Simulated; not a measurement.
**Run report: SnO2, molecular dynamics (part 3 of 4)**

The same run, continued: SnO2 (I4₁/amd, 18 atoms in the cell); DFT PBE, scalar-relativistic, plane waves, PAW, no spin polarisation; cutoff 420 eV, 2×2×2 k-mesh, Fermi–Dirac smearing of 0.02 eV. The structure derives from a Materials Project entry. Some settings of this run were made unusual or wrong on purpose.

Geometry of the input (Å; fractional positions):
```
-4.0001  -4.0001  0.0000
-2.0001  -2.0001  5.1237
-8.0003  4.0001  0.0000
Sn 0.0833  0.5000  0.8333
Sn 0.7500  0.5000  0.5000
Sn 0.4167  0.5000  0.1667
Sn 0.6667  0.0000  0.6667
Sn 0.3333  0.0000  0.3333
Sn 0.0000  0.0000  0.0000
O  0.8701  0.5930  0.6667
O  0.5368  0.5930  0.3333
O  0.2035  0.5930  1.0000
O  0.8799  0.9070  0.8333
O  0.5465  0.9070  0.5000
O  0.2132  0.9070  0.1667
O  0.4632  0.4070  0.6667
O  0.1299  0.4070  0.3333
O  0.7965  0.4070  1.0000
O  0.2868  0.0930  0.8333
O  0.9535  0.0930  0.5000
O  0.6201  0.0930  0.1667
```

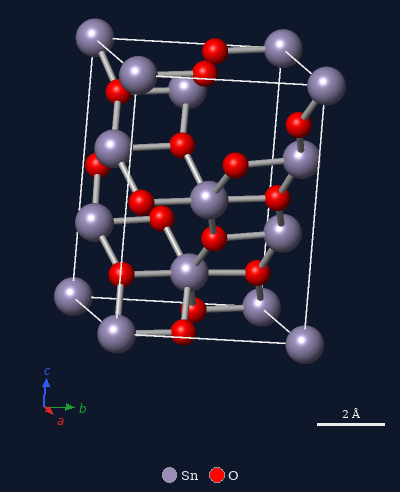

**Figure 1.** The geometry at step 14 of the log (ball-and-stick view of the cell of the calculation, seen slightly off an axis).

Trajectory as extended XYZ, continued:
```
18
Lattice="-4.0001 -4.0001 0.0000 -2.0001 -2.0001 5.1237 -8.0003 4.0001 0.0000" Properties=species:S:1:pos:R:3:forces:R:3 step=8 time_fs=64.0 energy=-42952.50684 temperature=99.6 pressure_GPa=6.24
Sn   -8.0036    1.9898    2.5221   -0.4219  -0.0617  -0.0916
Sn   -7.9795   -1.9905    2.5181   -0.4223   0.1304   0.6649
Sn   -3.9529   -1.9814    2.6310   -0.4137   0.3494   0.0839
Sn   -8.0367   -0.0342   -0.0609   -0.2273   0.2868   0.5096
Sn   -4.0396   -0.0344    0.0116    0.2650   0.6792   0.3520
Sn    0.0123    0.0279    0.0496    0.0911   0.1052  -0.3071
O   -10.0378   -2.1214    2.9966    0.5273   0.0901  -0.2515
O    -5.9953   -1.9162    3.1064    0.1121  -0.0983  -0.6852
O    -9.9845    2.0605    3.0711    0.0497  -0.0282  -0.0494
O   -12.0187   -2.0030    4.6082    0.2286   0.0262   0.3058
O    -8.0672   -1.9913    4.6333    0.9445  -0.0330  -0.0873
O    -3.9712   -1.9319    4.6980   -0.3670  -0.1159   0.0389
O    -8.1815   -0.0095    2.0416    0.1877   0.0028  -0.0996
O    -3.9449    0.0312    2.1070   -0.1509  -0.4001   0.0413
O   -12.0232    0.0238    2.1289    0.0919  -0.1959  -0.0464
O    -7.9658    2.0151    0.4309   -0.1023  -0.2762   0.2654
O    -7.9350   -2.0308    0.4594   -0.1838   0.2632  -0.1615
O    -3.8865   -1.9586    0.5650   -0.2086  -0.7240  -0.4823
18
Lattice="-4.0001 -4.0001 0.0000 -2.0001 -2.0001 5.1237 -8.0003 4.0001 0.0000" Properties=species:S:1:pos:R:3:forces:R:3 step=9 time_fs=72.0 energy=-42952.52200 temperature=109.2 pressure_GPa=5.97
Sn   -8.0049    1.9821    2.5241   -0.1711   0.1399  -0.1092
Sn   -7.9798   -1.9853    2.5198   -0.0339  -0.1768   0.5616
Sn   -3.9599   -1.9729    2.6240   -0.2562   0.2286   0.2820
Sn   -8.0425   -0.0316   -0.0664   -0.0236   0.3088   0.5043
Sn   -4.0364   -0.0335    0.0223    0.0833   0.7615  -0.3216
Sn    0.0324    0.0352    0.0525   -0.8606  -0.0667  -0.1504
O   -10.0086   -2.1397    2.9808   -0.2583   0.1802  -0.0687
O    -5.9853   -1.9511    3.0602   -0.3548   0.0124  -0.0142
O    -9.9753    2.0528    3.0846   -0.3044  -0.0107  -0.1392
O   -12.0270   -2.0204    4.6092    0.7311   0.0436   0.2486
O    -8.0681   -2.0231    4.6262    1.0770   0.1307   0.0125
O    -4.0129   -1.9527    4.6873    0.5534  -0.0728   0.1966
O    -8.1706   -0.0174    2.0478    0.1377   0.3210  -0.1349
O    -3.9488    0.0152    2.1089   -0.1143   0.0416  -0.0984
O   -12.0283    0.0455    2.1516    0.2165  -0.8578  -0.3571
O    -7.9831    2.0113    0.4436   -0.0737  -0.1114   0.1551
O    -7.9433   -2.0056    0.4587   -0.2462  -0.3424  -0.1522
O    -3.9254   -1.9714    0.5515   -0.1018  -0.5298  -0.4147
18
Lattice="-4.0001 -4.0001 0.0000 -2.0001 -2.0001 5.1237 -8.0003 4.0001 0.0000" Properties=species:S:1:pos:R:3:forces:R:3 step=10 time_fs=80.0 energy=-42952.51651 temperature=104.8 pressure_GPa=5.72
Sn   -8.0070    1.9752    2.5256   -0.0542   0.2642   0.0349
Sn   -7.9802   -1.9811    2.5245    0.1879  -0.2836   0.3078
Sn   -3.9683   -1.9631    2.6185   -0.2790  -0.2749   0.2606
Sn   -8.0485   -0.0274   -0.0692    0.7754   0.2787   0.4203
Sn   -4.0329   -0.0286    0.0313    0.1845   0.4734  -0.7470
Sn    0.0479    0.0421    0.0546   -1.1691  -0.6003  -0.1306
O    -9.9893   -2.1510    2.9622   -0.5409   0.2424   0.2427
O    -5.9889   -1.9856    3.0135   -0.2650   0.1120   0.4026
O    -9.9779    2.0448    3.0927   -0.2803  -0.0253  -0.1244
O   -12.0071   -2.0360    4.6198    0.3142   0.0466   0.0160
O    -8.0274   -2.0498    4.6196    0.1710   0.2339   0.1266
O    -4.0333   -1.9764    4.6842    0.7900  -0.0413   0.1631
O    -8.1544   -0.0129    2.0488    0.1007   0.2117  -0.0955
O    -3.9571    0.0008    2.1071   -0.0759   0.3030  -0.2172
O   -12.0251    0.0341    2.1605    0.3012  -0.7100  -0.4098
O    -8.0032    2.0031    0.4624    0.0143   0.0672  -0.1867
O    -7.9610   -1.9937    0.4520   -0.2031  -0.5433  -0.0239
O    -3.9683   -2.0046    0.5219    0.0283   0.2454  -0.0395
18
Lattice="-4.0001 -4.0001 0.0000 -2.0001 -2.0001 5.1237 -8.0003 4.0001 0.0000" Properties=species:S:1:pos:R:3:forces:R:3 step=11 time_fs=88.0 energy=-42952.45312 temperature=79.0 pressure_GPa=5.71
Sn   -8.0094    1.9696    2.5272   -0.1133   0.2908   0.1792
Sn   -7.9797   -1.9783    2.5307    0.0202  -0.2255   0.0505
Sn   -3.9782   -1.9548    2.6143   -0.3515  -0.8132   0.1601
Sn   -8.0504   -0.0218   -0.0698    1.5431   0.1604   0.4180
Sn   -4.0284   -0.0213    0.0363    0.5514   0.1284  -0.9791
Sn    0.0574    0.0459    0.0561   -1.0211  -1.1623  -0.2348
O    -9.9909   -2.1530    2.9531   -0.2169   0.2672   0.4358
O    -6.0029   -2.0158    2.9824    0.2648   0.1802   0.5829
O    -9.9913    2.0358    3.0961    0.0325  -0.0375  -0.1172
O   -11.9750   -2.0498    4.6310   -0.6714   0.0612  -0.2007
O    -7.9801   -2.0676    4.6179   -0.8940   0.2673   0.1085
O    -4.0232   -2.0016    4.6874    0.3587  -0.0033   0.0207
O    -8.1343   -0.0003    2.0460    0.0736  -0.2531  -0.0489
O    -3.9683   -0.0019    2.0968   -0.0526   0.2411  -0.1131
O   -12.0102   -0.0047    2.1536    0.2955   0.1323  -0.2849
O    -8.0228    1.9976    0.4739    0.1147   0.1000  -0.5072
O    -7.9867   -2.0026    0.4445   -0.0876  -0.1854   0.1081
O    -4.0100   -2.0284    0.4908    0.1537   0.8514   0.4221
18
Lattice="-4.0001 -4.0001 0.0000 -2.0001 -2.0001 5.1237 -8.0003 4.0001 0.0000" Properties=species:S:1:pos:R:3:forces:R:3 step=12 time_fs=96.0 energy=-42952.42648 temperature=70.3 pressure_GPa=5.76
Sn   -8.0124    1.9655    2.5297   -0.2108   0.2062   0.1252
Sn   -7.9791   -1.9767    2.5372   -0.2296  -0.2449  -0.0825
Sn   -3.9898   -1.9508    2.6109   -0.1779  -0.9901   0.0638
Sn   -8.0443   -0.0153   -0.0683    1.5348   0.0213   0.3871
Sn   -4.0210   -0.0133    0.0363    0.6884  -0.0859  -1.1075
Sn    0.0616    0.0436    0.0563   -0.8936  -1.1048  -0.3188
O   -10.0009   -2.1447    2.9608    0.1173   0.2477   0.3928
O    -6.0065   -2.0390    2.9737    0.4654   0.2102   0.6515
O   -10.0034    2.0253    3.0949    0.2384  -0.0039  -0.2002
O   -11.9689   -2.0613    4.6344   -0.8743   0.0848  -0.2251
O    -7.9674   -2.0750    4.6204   -1.1415   0.2718   0.0258
O    -3.9992   -2.0269    4.6914   -0.1944   0.0741  -0.0915
O    -8.1114    0.0026    2.0414    0.0635  -0.4615  -0.0149
O    -3.9816    0.0047    2.0822   -0.0234   0.0743   0.1969
O   -11.9839   -0.0384    2.1357    0.2159   0.8569  -0.1177
O    -8.0379    1.9959    0.4658    0.1605  -0.0354  -0.4469
O    -8.0157   -2.0188    0.4411    0.0247   0.3272   0.1522
O    -4.0458   -2.0193    0.4760    0.2365   0.5518   0.6096
18
Lattice="-4.0001 -4.0001 0.0000 -2.0001 -2.0001 5.1237 -8.0003 4.0001 0.0000" Properties=species:S:1:pos:R:3:forces:R:3 step=13 time_fs=104.0 energy=-42952.52352 temperature=107.0 pressure_GPa=5.76
Sn   -8.0165    1.9624    2.5330   -0.1813   0.1890  -0.1170
Sn   -7.9796   -1.9763    2.5433   -0.2981  -0.4002  -0.0780
Sn   -4.0024   -1.9518    2.6079    0.3021  -0.8539  -0.0301
Sn   -8.0303   -0.0087   -0.0647    0.6810  -0.1048   0.2991
Sn   -4.0100   -0.0057    0.0306    0.3315  -0.0791  -1.0102
Sn    0.0611    0.0357    0.0549   -0.9722  -0.5751  -0.4064
O   -10.0064   -2.1267    2.9836    0.0370   0.1951   0.1035
O    -5.9923   -2.0541    2.9902   -0.0180   0.2073   0.6161
O   -10.0064    2.0147    3.0859    0.1373   0.0827  -0.2784
O   -11.9965   -2.0695    4.6292   -0.0149   0.1219  -0.0921
O    -7.9987   -2.0719    4.6238   -0.2703   0.2667  -0.0072
O    -3.9828   -2.0494    4.6919   -0.3987   0.1757  -0.0981
O    -8.0860   -0.0124    2.0362    0.0754  -0.0999   0.0501
O    -3.9958    0.0142    2.0752    0.0257   0.0044   0.4176
O   -11.9493   -0.0391    2.1133    0.0928   0.7918   0.0838
O    -8.0469    1.9929    0.4405    0.1320  -0.1237   0.0181
O    -8.0437   -2.0223    0.4437    0.0952   0.4226   0.0933
O    -4.0725   -1.9889    0.4847    0.2435  -0.2204   0.4360
18
Lattice="-4.0001 -4.0001 0.0000 -2.0001 -2.0001 5.1237 -8.0003 4.0001 0.0000" Properties=species:S:1:pos:R:3:forces:R:3 step=14 time_fs=112.0 energy=-42952.53863 temperature=115.7 pressure_GPa=6.02
Sn   -8.0215    1.9604    2.5356    0.0005   0.3098  -0.3167
Sn   -7.9817   -1.9781    2.5490   -0.3509  -0.4974  -0.0206
Sn   -4.0135   -1.9573    2.6048    0.7416  -0.5664  -0.0857
Sn   -8.0127   -0.0027   -0.0596   -0.3170  -0.2267   0.2930
Sn   -3.9973    0.0014    0.0195   -0.1860   0.0247  -0.4330
Sn    0.0556    0.0247    0.0513   -1.0191  -0.1376  -0.5332
O   -10.0104   -2.1013    3.0104   -0.1683   0.1377  -0.3147
O    -5.9787   -2.0612    3.0305   -0.5655   0.1823   0.3134
O   -10.0040    2.0073    3.0663   -0.0966   0.1866  -0.1838
O   -12.0247   -2.0729    4.6204    0.7133   0.1628   0.0496
O    -8.0404   -2.0586    4.6270    0.9344   0.2203  -0.0188
O    -3.9817   -2.0651    4.6886   -0.1894   0.2446  -0.0232
O    -8.0577   -0.0312    2.0329    0.0900   0.4243   0.1577
O    -4.0090    0.0238    2.0843    0.0768  -0.0450   0.3098
O   -11.9111   -0.0091    2.0941   -0.0664   0.0572   0.2730
O    -8.0507    1.9851    0.4159    0.0686   0.0590   0.5110
O    -8.0681   -2.0095    0.4498    0.1553   0.0285   0.0076
O    -4.0897   -1.9671    0.5102    0.1788  -0.5647   0.0149
18
Lattice="-4.0001 -4.0001 0.0000 -2.0001 -2.0001 5.1237 -8.0003 4.0001 0.0000" Properties=species:S:1:pos:R:3:forces:R:3 step=15 time_fs=120.0 energy=-42952.50603 temperature=103.2 pressure_GPa=6.31
Sn   -8.0265    1.9600    2.5365    0.1708   0.4822  -0.3045
Sn   -7.9856   -1.9824    2.5546   -0.5056  -0.3273  -0.0147
Sn   -4.0206   -1.9658    2.6012    0.7228  -0.2599  -0.0564
Sn   -7.9967    0.0022   -0.0530   -0.7425  -0.3241   0.2631
Sn   -3.9856    0.0087    0.0063   -0.5830  -0.0261   0.5541
Sn    0.0448    0.0130    0.0450   -0.6880   0.0995  -0.6142
O   -10.0210   -2.0706    3.0251    0.0040   0.0959  -0.5029
O    -5.9869   -2.0612    3.0829   -0.4103   0.1445  -0.4237
O   -10.0054    2.0070    3.0395   -0.1537   0.2523   0.1068
O   -12.0254   -2.0701    4.6136    0.5426   0.1886   0.1779
O    -8.0461   -2.0367    4.6295    1.1701   0.1462   0.0302
O    -3.9879   -2.0714    4.6843    0.1360   0.2485   0.0421
O    -8.0259   -0.0336    2.0357    0.0863   0.5016   0.2088
O    -4.0192    0.0318    2.1054    0.1018  -0.2040  -0.0141
O   -11.8755    0.0230    2.0854   -0.2343  -0.6871   0.3213
O    -8.0519    1.9796    0.4110    0.0242   0.3158   0.6760
O    -8.0864   -1.9956    0.4562    0.2490  -0.3059  -0.0065
O    -4.1001   -1.9670    0.5363    0.1097  -0.3407  -0.4432
18
Lattice="-4.0001 -4.0001 0.0000 -2.0001 -2.0001 5.1237 -8.0003 4.0001 0.0000" Properties=species:S:1:pos:R:3:forces:R:3 step=16 time_fs=128.0 energy=-42952.50411 temperature=101.4 pressure_GPa=6.30
Sn   -8.0307    1.9621    2.5359    0.2178   0.6730  -0.0395
Sn   -7.9922   -1.9884    2.5601   -0.6139  -0.0082  -0.0884
Sn   -4.0240   -1.9756    2.5972    0.4033  -0.1413  -0.0816
Sn   -7.9846    0.0054   -0.0450   -0.4704  -0.3015   0.1150
Sn   -3.9769    0.0158   -0.0041   -0.6397  -0.2466   1.4336
Sn    0.0304    0.0018    0.0355   -0.1056   0.2988  -0.5154
O   -10.0314   -2.0361    3.0204    0.4754   0.0546  -0.2431
O    -6.0110   -2.0557    3.1189    0.2889   0.0895  -1.2225
O   -10.0127    2.0165    3.0169    0.0171   0.2322   0.4014
O   -12.0051   -2.0601    4.6136   -0.0810   0.1730   0.2151
O    -8.0066   -2.0092    4.6331    0.0786   0.0723   0.1541
O    -3.9889   -2.0681    4.6817    0.1792   0.2014   0.0327
O    -7.9908   -0.0167    2.0466    0.0524   0.0445   0.1114
O    -4.0255    0.0318    2.1259    0.0983  -0.3310  -0.2952
O   -11.8489    0.0286    2.0891   -0.3728  -0.8257   0.2124
O    -8.0522    1.9863    0.4322    0.0166   0.2242   0.3949
O    -8.0952   -1.9936    0.4623    0.3621  -0.1919   0.0439
O    -4.1063   -1.9801    0.5453    0.0933  -0.0173  -0.6289
18
Lattice="-4.0001 -4.0001 0.0000 -2.0001 -2.0001 5.1237 -8.0003 4.0001 0.0000" Properties=species:S:1:pos:R:3:forces:R:3 step=17 time_fs=136.0 energy=-42952.51863 temperature=108.9 pressure_GPa=6.02
Sn   -8.0337    1.9676    2.5351    0.2770   0.6884   0.4350
Sn   -8.0019   -1.9945    2.5651   -0.4379   0.1623  -0.1514
Sn   -4.0254   -1.9862    2.5929    0.2111  -0.2877  -0.3117
Sn   -7.9749    0.0070   -0.0364   -0.2126  -0.1571   0.0266
Sn   -3.9715    0.0216   -0.0071   -0.4143  -0.5137   1.4676
Sn    0.0154   -0.0079    0.0233    0.4094   0.4975  -0.2326
O   -10.0234   -1.9996    3.0063    0.5764  -0.0190   0.1984
O    -6.0240   -2.0467    3.1077    0.6944   0.0276  -1.1192
O   -10.0193    2.0350    3.0097    0.1645   0.1161   0.4909
O   -11.9879   -2.0433    4.6219   -0.3925   0.1081   0.1013
O    -7.9640   -1.9789    4.6427   -0.9538  -0.0016   0.1304
O    -3.9830   -2.0570    4.6804   -0.1335   0.1281  -0.0302
O    -7.9537    0.0020    2.0618   -0.0067  -0.4051  -0.0492
O    -4.0280    0.0191    2.1350    0.0907  -0.2033  -0.4121
O   -11.8367    0.0023    2.1011   -0.4375  -0.1790   0.0210
O    -8.0518    2.0016    0.4687    0.0123  -0.1818  -0.1937
O    -8.0900   -1.9989    0.4702    0.4171   0.1227   0.0481
O    -4.1088   -1.9938    0.5301    0.1360   0.0976  -0.4191
18
Lattice="-4.0001 -4.0001 0.0000 -2.0001 -2.0001 5.1237 -8.0003 4.0001 0.0000" Properties=species:S:1:pos:R:3:forces:R:3 step=18 time_fs=144.0 energy=-42952.55877 temperature=123.6 pressure_GPa=5.67
Sn   -8.0352    1.9768    2.5365    0.4635   0.3080   0.8637
Sn   -8.0140   -1.9997    2.5694    0.1792   0.1290  -0.1598
Sn   -4.0256   -1.9982    2.5870    0.2969  -0.4404  -0.5994
Sn   -7.9664    0.0077   -0.0277   -0.3152  -0.0482   0.0638
Sn   -3.9683    0.0248   -0.0024   -0.3957  -0.6562   0.7748
Sn    0.0026   -0.0149    0.0099    0.6700   0.5830   0.1255
O    -9.9932   -1.9637    2.9998   -0.0738  -0.1142   0.4646
O    -6.0101   -2.0367    3.0534    0.2498  -0.0347  -0.1545
O   -10.0196    2.0580    3.0215    0.1075  -0.0502   0.3020
O   -11.9859   -2.0224    4.6341   -0.2212   0.0115  -0.0659
O    -7.9583   -1.9486    4.6573   -0.7407  -0.0728  -0.0797
O    -3.9822   -2.0410    4.6779   -0.3725   0.0427  -0.0815
O    -7.9168    0.0050    2.0751   -0.0812  -0.3200  -0.1088
O    -4.0270   -0.0015    2.1282    0.0974   0.1154  -0.3698
O   -11.8414   -0.0308    2.1138   -0.3875   0.6780  -0.1967
O    -8.0510    2.0099    0.4976   -0.0167  -0.4240  -0.6731
O    -8.0687   -1.9995    0.4799    0.3531   0.2125  -0.0591
O    -4.1061   -2.0038    0.4986    0.1872   0.0806  -0.0461
18
Lattice="-4.0001 -4.0001 0.0000 -2.0001 -2.0001 5.1237 -8.0003 4.0001 0.0000" Properties=species:S:1:pos:R:3:forces:R:3 step=19 time_fs=152.0 energy=-42952.53337 temperature=114.7 pressure_GPa=5.54
Sn   -8.0344    1.9876    2.5424    0.6446  -0.1343   0.8856
Sn   -8.0251   -2.0043    2.5728    0.9113   0.0519  -0.1823
Sn   -4.0242   -2.0125    2.5779    0.4589  -0.3001  -0.7304
Sn   -7.9595    0.0083   -0.0186   -0.6341  -0.0868   0.1800
Sn   -3.9672    0.0246    0.0064   -0.6481  -0.6005   0.0405
Sn   -0.0067   -0.0189   -0.0028    0.6231   0.5204   0.4606
O    -9.9658   -1.9323    3.0113   -0.8882  -0.1780   0.3882
O    -5.9866   -2.0280    2.9931   -0.5663  -0.0878   0.7005
O   -10.0157    2.0790    3.0450   -0.0478  -0.1883  -0.1047
O   -11.9924   -2.0010    4.6437    0.0801  -0.0927  -0.1433
O    -7.9812   -1.9212    4.6688    0.2655  -0.1345  -0.2716
O    -3.9958   -2.0233    4.6723   -0.1706  -0.0399  -0.1039
O    -7.8831   -0.0043    2.0842   -0.1795   0.1443  -0.0494
O    -4.0223   -0.0176    2.1072    0.0930   0.3373  -0.1558
O   -11.8611   -0.0378    2.1190   -0.2667   0.8372  -0.3800
O    -8.0508    2.0018    0.5006   -0.0563  -0.1669  -0.5839
O    -8.0338   -1.9919    0.4873    0.1855   0.0332  -0.1842
O    -4.0962   -2.0106    0.4654    0.1957   0.0855   0.2340
18
Lattice="-4.0001 -4.0001 0.0000 -2.0001 -2.0001 5.1237 -8.0003 4.0001 0.0000" Properties=species:S:1:pos:R:3:forces:R:3 step=20 time_fs=160.0 energy=-42952.50565 temperature=103.3 pressure_GPa=5.57
Sn   -8.0302    1.9976    2.5529    0.6318  -0.2274   0.5194
Sn   -8.0314   -2.0086    2.5753    1.0687   0.1097  -0.2108
Sn   -4.0205   -2.0284    2.5650    0.2515   0.2402  -0.5991
Sn   -7.9559    0.0084   -0.0086   -0.7826  -0.2107   0.3052
Sn   -3.9694    0.0212    0.0153   -0.8003  -0.4473  -0.5518
Sn   -0.0128   -0.0202   -0.0132    0.4437   0.4187   0.6465
O    -9.9727   -1.9078    3.0377   -0.7980  -0.1947   0.0046
O    -5.9849   -2.0227    2.9598   -0.7066  -0.1070   1.0098
O   -10.0137    2.0927    3.0644   -0.0966  -0.2529  -0.5175
O   -11.9958   -1.9832    4.6479    0.1301  -0.1803  -0.0630
O    -7.9938   -1.8990    4.6699    0.7535  -0.1784  -0.3259
O    -4.0160   -2.0071    4.6626    0.2535  -0.1017  -0.1466
O    -7.8563   -0.0081    2.0913   -0.3058   0.4269   0.0141
O    -4.0139   -0.0207    2.0801    0.0242   0.2704   0.2198
O   -11.8910   -0.0125    2.1095   -0.1477   0.0575  -0.4320
O    -8.0528    1.9873    0.4811   -0.0681   0.3689  -0.0484
O    -7.9917   -1.9830    0.4876   -0.0071  -0.1242  -0.1774
O    -4.0787   -2.0142    0.4412    0.1557   0.1322   0.3531
```

Cost: the PBE dynamics run behind this (18 atoms in its input) took 98 s of wall time on 4 threads (processor not recorded). The command was `dft run input.yaml --threads 4 --pin off --max-ram 5120MiB --backend cpu --events-out ev --progress --plain --runs-dir out`. The program was a development build.
